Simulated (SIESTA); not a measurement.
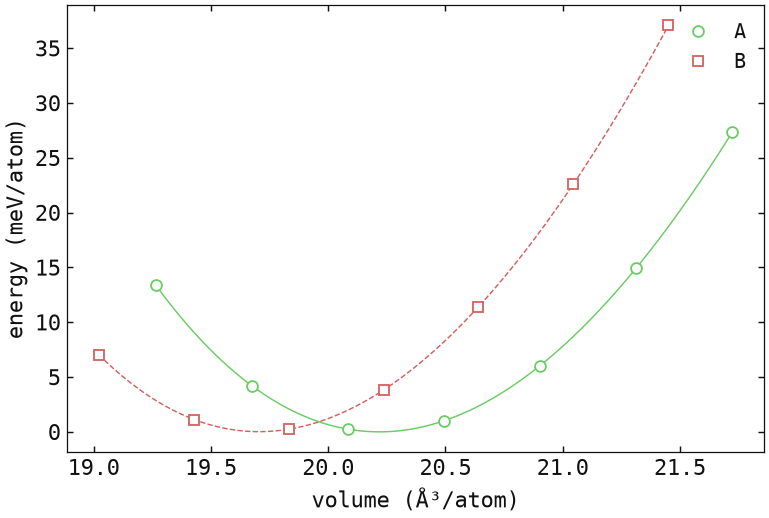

The figure compares two calculations of the energy against volume, each curve from its own zero. The first is for GaP, space group P6_3mc (No. 186).

The cell holds 4 atoms.

How it was computed, with SIESTA 5.4.2: DFT in numerical atomic orbitals with pseudopotentials, no spin polarisation; energies at scaled volumes of the given cell, shape and fractions fixed, counted from the fit's minimum, third-order Birch-Murnaghan fit. Level: LDA.

- k mesh: 8×8×4
- occupations: Fermi–Dirac
- smearing width: 0.05 eV
- potentials: PseudoDojo 0.4 standard, converted to PSML, two zetas on semicore shells
- program settings: basis DZP, mesh cutoff 800 Ry

In the second, Ga is replaced by Al on all its sites, which gives AlP in the same structure.

Question: Which of A and B is the second calculation, and what did the change do?

Answer: A. The equilibrium volume rises from 19.70 to 20.22 Å³/atom (+2.6 %) and the bulk modulus hardly changes (89.2 and 88.1 GPa).

For both, limits of the calculation: mulliken charges of long orbitals; the atomic fractions, and in a volume scan the shape, are frozen while scaling, which makes layered, chain and framework solids too stiff.

V0 and the bulk modulus come from third-order Birch–Murnaghan fits.

Time and hardware: of two timed runs behind this (LDA equation of state; inputs of 4 atoms), the shorter needed 7.9 min of wall time and the longer 16 min, on one thread of Arm Neoverse V1. The hosts were shared with other jobs, which can slow a run.
